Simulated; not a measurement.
## Two runs on Al$_{2}$O$_{3}$

System: Al$_{2}$O$_{3}$ (P-6m2, 5 atoms in the cell).
Method of the first run: Kohn-Sham DFT of a periodic cell, PBE, built-in PAW, no spin polarisation.

The structure derives from a Materials Project entry. Text and figures count atoms from 1; the logs count them from 0 in places.

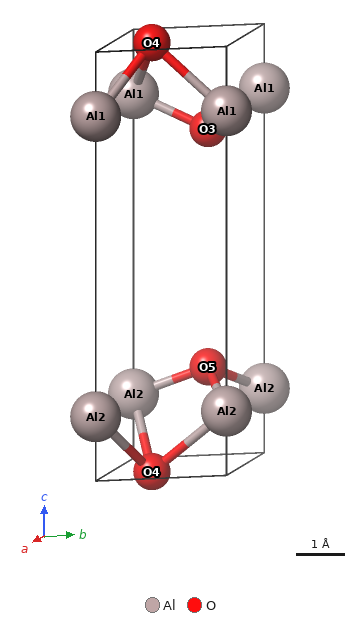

Figure 1. The structure as given in the input (ball-and-stick view of the cell of the calculation, seen slightly off an axis; atoms are numbered from 1 in the order of the input). Near neighbours in the crystal (not all of them lie inside the picture): Al has 6 O at 1.76 to 2.13 Å; O has 3 Al at 1.76 Å; O has 6 Al at 2.13 Å.

The input, the first run:
```yaml
crystal:
  lattice:
    - [2.8254446524, 0.0, 0.0]
    - [-1.4127223262, 2.4469068459, 0.0]
    - [0.0, 0.0, 9.1461549695]
  atoms:
    - { symbol: Al, position: [0.0, 0.0, 0.85000767] }
    - { symbol: Al, position: [0.0, 0.0, 0.14999233] }
    - { symbol: O, position: [0.3333333333, 0.6666666667, 0.77768308] }
    - { symbol: O, position: [0.6666666667, 0.3333333333, 0.0] }
    - { symbol: O, position: [0.3333333333, 0.6666666667, 0.22231692] }
hamiltonian:
  xc: pbe
  pseudopotentials: { kind: paw }
kpoints:
  mp_grid: { grid: [11, 11, 3] }
scf:
  occupations: { method: fermi_dirac, width: 0.05 }
output:
  forces: true
  stress: true
  eigenvalues: true
```

Command:
```bash
dft run input.yaml --threads 2 --pin off --max-ram 5120MiB --backend cpu --events-out ev --progress --plain --runs-dir out
```

Hardware: 2 threads of Intel Xeon @ 2.50GHz (Skylake/Cascade Lake), 189 GiB of memory available, shared host.

Output, shortened to warnings, some set-up lines, iterations and results (the first run):
```
Basis set: ecut = 420 eV, 1255 PW (Γ), exchange–correlation on 40×40×128 points (8 copies of the dense FFT grid, shifted against one another)
Symmetry: 12 space group operations
k-points: 32 of 363 (time reversal used)
Initial density: superposition of atomic densities (neutral atoms: chi_scale 0, normalization atom), corrected by the library's trained network
[...]
SCF iter   1: F=—  HF=-2783.680947 eV  |F-HF|=—  |Δ(HF+E_count)|=         —  Δρ=3.01e-3  dr2=1.51e-2  ethr=1.77e-3  ⟨swp⟩=8.2  Hψ=3895  notcnv=0
SCF iter   2: F=—  HF=-2783.680299 eV  |F-HF|=—  |Δ(HF+E_count)|=   6.48e-4  Δρ=2.76e-3  dr2=4.83e-3  ethr=6.29e-5  ⟨swp⟩=3.3  Hψ=1313  notcnv=0  defer=32
SCF iter   3: F=—  HF=-2783.680295 eV  |F-HF|=—  |Δ(HF+E_count)|=   4.50e-6  Δρ=9.18e-4  dr2=4.58e-4  ethr=2.01e-5  ⟨swp⟩=3.1  Hψ=1030  notcnv=0
SCF iter   4: F=—  HF=-2783.681019 eV  |F-HF|=—  |Δ(HF+E_count)|=   7.24e-4  Δρ=3.51e-4  dr2=5.68e-5  ethr=1.91e-6  ⟨swp⟩=3.2  Hψ=1065  notcnv=0
SCF iter   5: F=—  HF=-2783.680915 eV  |F-HF|=—  |Δ(HF+E_count)|=   1.03e-4  Δρ=7.01e-5  dr2=1.38e-6  ethr=2.37e-7  ⟨swp⟩=2.6  Hψ=1000  notcnv=0
SCF iter   6: F=—  HF=-2783.680916 eV  |F-HF|=—  |Δ(HF+E_count)|=   1.38e-7  Δρ=1.72e-5  dr2=1.37e-7  ethr=5.73e-9  ⟨swp⟩=2.4  Hψ=971  notcnv=0
SCF iter   7: F=-2783.680916 eV  HF=-2783.680916 eV  |F-HF|=7.40e-9  |Δ(HF+E_count)|=   2.56e-8  Δρ=4.77e-6  dr2=1.46e-8  ethr=4.17e-10  ⟨swp⟩=7.4  Hψ=2687  notcnv=0
SCF 1 converged in 7 iterations: F = -2783.680916 eV  dr2 = 1.46e-8
SCF converged after 7 iterations
Free energy (F): -2783.680916 eV
Harris-Foulkes:  -2783.680916 eV  (|F-HF|=7.40e-9)
Internal energy: -2783.680916 eV  (E = F + TS)
E sigma→0 (E₀):  -2783.680916 eV
Fermi energy:    5.148412 eV
--- Per-component energies (eV) ---
  E_band       = -93.045305
  E_kinetic    = 592.037329
  E_local      = -2593.727503  (includes V_loc(G=0)·N_el)
  E_nonlocal   = 163.517548
  E_hartree    = 1105.304615
  E_xc         = -306.760590
  E_vxc        = -348.284208  (∫ρ·V_xc dr)
  E_paw        = -1411.425494  (= ΣΔE_a)
  E_vpaw       = -117.206817  (= ΣTr[D̂ρ^β])
  E_aug_tail   = 0.007619  (compensation charges beyond the density's cutoff)
  E_ewald      = -332.634440
  E_smearing   = -0.000000  (= −TS)
  E_closure    = 0.000000  (closes the sum)
  Σ components = -2783.680916   (vs F -2783.680916, Δ=0.00e0)
--- Forces (eV/Å), atoms counted from 1 ---
  atom   1  Al     0.00000000    -0.00000000     0.26223139
  atom   2  Al    -0.00000000    -0.00000000    -0.26223139
  atom   3  O     -0.00000000     0.00000000    -0.82796593
  atom   4  O      0.00000000    -0.00000000     0.00000000
  atom   5  O      0.00000000     0.00000000     0.82796593
  max |Σ_I F_I| component: 7.40e-17 eV/Å
--- Stress (GPa, compression-positive) ---
       11.594430       0.000000       0.000000
        0.000000      11.594430       0.000000
        0.000000       0.000000       6.676965
  P = ⅓ Tr σ = 9.9553 GPa (99.553 kbar)
```

The input of the second run differs as follows (lines with − go, lines with + come):
```diff
-    - [2.8254446524, 0.0, 0.0]
-    - [-1.4127223262, 2.4469068459, 0.0]
-    - [0.0, 0.0, 9.1461549695]
+    - [2.9034269947, 0.0, 0.0]
+    - [-1.4517134974, 2.5144415355, 0.0]
+    - [0.0, 0.0, 9.398589073]
```

Predict how the results change.

With the same functional and potentials, the second run lies 21.8 meV per atom lower. The gap on the mesh goes from 5.33 to 4.62 eV. The pressure goes from 9.96 to −2.62 GPa. The largest force goes from 0.828 to 0.181 eV/Å. The volume per atom goes from 12.65 to 13.72 Å³. The cell is scaled evenly with the atoms at fixed fractional positions, so −ΔP/Δ ln V estimates the bulk modulus midway between the two volumes: about 150 GPa. The number of SCF iterations is the same. The plane waves at Γ go from 1255 to 1339.

Output, shortened to warnings, some set-up lines, iterations and results (the second run):
```
Basis set: ecut = 420 eV, 1339 PW (Γ), exchange–correlation on 40×40×128 points (8 copies of the dense FFT grid, shifted against one another)
Symmetry: 12 space group operations
k-points: 32 of 363 (time reversal used)
Initial density: superposition of atomic densities (neutral atoms: chi_scale 0, normalization atom), corrected by the library's trained network
[...]
SCF iter   1: F=—  HF=-2783.788289 eV  |F-HF|=—  |Δ(HF+E_count)|=         —  Δρ=2.57e-3  dr2=1.26e-2  ethr=1.77e-3  ⟨swp⟩=7.8  Hψ=3826  notcnv=0
SCF iter   2: F=—  HF=-2783.788887 eV  |F-HF|=—  |Δ(HF+E_count)|=   5.98e-4  Δρ=2.75e-3  dr2=5.47e-3  ethr=5.27e-5  ⟨swp⟩=3.2  Hψ=1313  notcnv=0  defer=32
SCF iter   3: F=—  HF=-2783.788626 eV  |F-HF|=—  |Δ(HF+E_count)|=   2.60e-4  Δρ=8.55e-4  dr2=4.89e-4  ethr=2.28e-5  ⟨swp⟩=2.2  Hψ=902  notcnv=0
SCF iter   4: F=—  HF=-2783.790109 eV  |F-HF|=—  |Δ(HF+E_count)|=   1.48e-3  Δρ=3.19e-4  dr2=6.51e-5  ethr=2.04e-6  ⟨swp⟩=3.2  Hψ=1081  notcnv=0
SCF iter   5: F=—  HF=-2783.790105 eV  |F-HF|=—  |Δ(HF+E_count)|=   3.78e-6  Δρ=6.54e-5  dr2=2.01e-6  ethr=2.71e-7  ⟨swp⟩=2.4  Hψ=932  notcnv=0
SCF iter   6: F=—  HF=-2783.790105 eV  |F-HF|=—  |Δ(HF+E_count)|=   2.20e-7  Δρ=1.76e-5  dr2=2.02e-7  ethr=8.38e-9  ⟨swp⟩=2.4  Hψ=966  notcnv=0
SCF iter   7: F=-2783.790105 eV  HF=-2783.790105 eV  |F-HF|=2.06e-8  |Δ(HF+E_count)|=   3.27e-8  Δρ=6.95e-6  dr2=2.92e-8  ethr=4.17e-10  ⟨swp⟩=7.2  Hψ=2651  notcnv=0
SCF 1 converged in 7 iterations: F = -2783.790105 eV  dr2 = 2.92e-8
SCF converged after 7 iterations
Free energy (F): -2783.790105 eV
Harris-Foulkes:  -2783.790105 eV  (|F-HF|=2.06e-8)
Internal energy: -2783.790105 eV  (E = F + TS)
E sigma→0 (E₀):  -2783.790105 eV
Fermi energy:    4.156413 eV
--- Per-component energies (eV) ---
  E_band       = -103.713890
  E_kinetic    = 583.880256
  E_local      = -2594.347746  (includes V_loc(G=0)·N_el)
  E_nonlocal   = 161.930310
  E_hartree    = 1102.942854
  E_xc         = -304.657824
  E_vxc        = -345.547060  (∫ρ·V_xc dr)
  E_paw        = -1409.845180  (= ΣΔE_a)
  E_vpaw       = -115.529503  (= ΣTr[D̂ρ^β])
  E_aug_tail   = 0.007528  (compensation charges beyond the density's cutoff)
  E_ewald      = -323.700303
  E_smearing   = -0.000000  (= −TS)
  E_closure    = -0.000000  (closes the sum)
  Σ components = -2783.790105   (vs F -2783.790105, Δ=0.00e0)
--- Forces (eV/Å), atoms counted from 1 ---
  atom   1  Al    -0.00000000    -0.00000000    -0.01915211
  atom   2  Al    -0.00000000    -0.00000000     0.01915211
  atom   3  O      0.00000000     0.00000000     0.18124815
  atom   4  O     -0.00000000    -0.00000000    -0.00000000
  atom   5  O      0.00000000     0.00000000    -0.18124815
  max |Σ_I F_I| component: 2.41e-16 eV/Å
--- Stress (GPa, compression-positive) ---
       -3.087825       0.000000      -0.000000
       -0.000000      -3.087825       0.000000
       -0.000000       0.000000      -1.669642
  P = ⅓ Tr σ = -2.6151 GPa (-26.151 kbar)
```

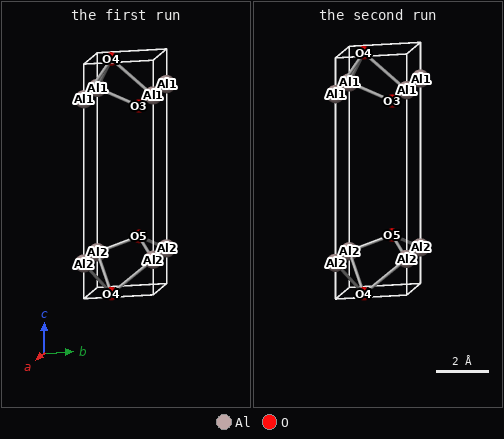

Figure 2. The two input geometries at one scale (ball-and-stick view of the cell of the calculation, seen slightly off an axis). The atoms keep their places relative to the cell (all moves are under 0.005 Å). The drawn cell changes as follows: a = b 2.825 → 2.903 Å (+2.8 %), c 9.146 → 9.399 Å (+2.8 %); the volume changes by +8.5 %. Among the contacts that change: Al1–O4 2.131 → 2.190 Å, Al1–O3 1.760 → 1.809 Å.

The two runs side by side:

| quantity | the first run | the second run |
| --- | --- | --- |
| outcome | converged | converged |
| free energy per atom (eV) | −556.7362 | −556.7580 |
| gap on the mesh (eV) | 5.33 | 4.62 |
| pressure (GPa) | 9.96 | −2.62 |
| volume per atom (Å³) | 12.65 | 13.72 |
| largest force (eV/Å) | 0.828 | 0.181 |
| SCF iterations | 7 | 7 |
| irreducible k-points | 32 | 32 |
| plane waves at Γ | 1255 | 1339 |
| wall time (shared host) | 3.5 s | 3.7 s |

For the first run: The cell is under a pressure of 10.0 GPa at this level, so it is not at its volume of zero pressure.
